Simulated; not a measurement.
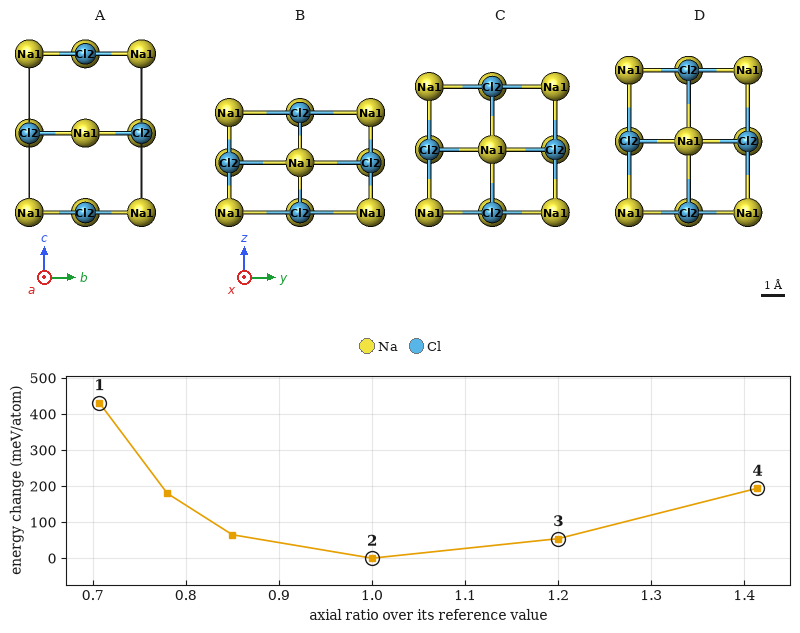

A scan of crystalline NaCl (Fm-3m): the ratio of the cell's length along z to its lengths across, counted as 1 for the reference, is changed at fixed volume (a tetragonal or Bain path), with the atoms kept at their fractional coordinates. x, y and z are the Cartesian axes of the input. The frames are shuffled; the numbered points of the plot belong to them. A ball-and-stick model of the conventional cell (4 times the calculation's cell), seen along the a axis. Lengths and directions refer to the drawn axes.

The calculation used an electronic-structure code, DFT r2SCAN, scalar-relativistic, plane waves, PAW. Set-up: plane-wave cutoff 500 eV; k-point mesh 8 × 8 × 8; occupations gaussian; smearing width 0.05 eV; no spin polarisation. Energies (free energies at the smearing named) are counted from the cell as listed in its source, which wasn't relaxed.

**Match the frames to the points.**

Point 1 is frame B (the relative ratio 0.707, 432 meV/atom); 2 is frame C (the relative ratio 1.00, 0 meV/atom); 3 is frame D (the relative ratio 1.20, 54 meV/atom); 4 is frame A (the relative ratio 1.414, 194 meV/atom). The lowest computed point lies at the relative ratio 1.00 (0 meV/atom). At the ends of the scan the energy is 432 meV/atom (0.707) and 194 meV/atom (1.414). The unrelaxed reference is under a pressure of −0.8 GPa. The distortion takes the space group from Fm-3m to I4/mmm. At the relative ratio 1.414 the cell of the drawing goes a 5.663 → 5.046 Å, b 5.663 → 5.046 Å, c 5.663 → 7.135 Å.

Run times: 6 of the runs behind this (r2SCAN single point; inputs of 2 atoms) took 2.4 to 4.7 s of wall time each (median 4.4 s), on one thread (processor not recorded). The program was a development build.
